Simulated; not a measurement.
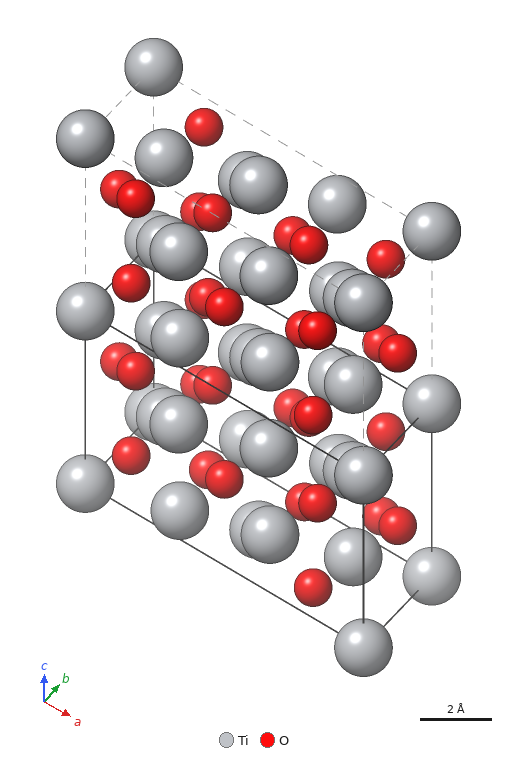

The figure gives a spheres-only picture of the atoms, viewed from a general direction. A 1×1×2 array of cells is drawn; the conventional unit cell has the solid edges.

TiO, space group C2/m (No. 12), a = 9.34 Å, b = 4.14 Å, c = 5.85 Å, α = 90.00°, β = 107.53°, γ = 90.00°.

Theory: DFT PBEsol, scalar-relativistic, plane waves, PAW. Numerical settings: 420 eV cutoff, k-points about 0.19 Å⁻¹ apart, Gaussian smearing of 0.1 eV, no spin polarisation.

Question: What is the band gap, if any?

Answer: No gap: in this calculation bands cross the Fermi level.

Question: State the hydrostatic pressure.

Answer: The computed pressure is -5.5 GPa (stretched: it would shrink). The stress isn't hydrostatic: its largest component is 7.4 GPa in size.

The initial geometry was a structure as deposited in the Crystallography Open Database. Earlier steps of the study, as a rule a relaxation of our own, may have changed the cell and positions, so they can lie some per cent off the listed ones. An electronic-structure calculation with the program was run on it.

At this level of theory the run's own cell isn't at rest (stretched, at -5 GPa and force components up to 1.7 eV/Å), so its distances can differ from those at equilibrium, the more so the softer the solid.

Timing: the PBEsol single point behind this (10 atoms in its input) took 37 s of wall time on 2 threads of Arm Neoverse V2, with a peak memory of 0.88 GiB. Command: `dft run input.yaml --threads 2 --pin off --max-ram 5120MiB --backend cpu --events-out ev --progress --plain --runs-dir out`. The host was shared with other jobs. The program was a development build.
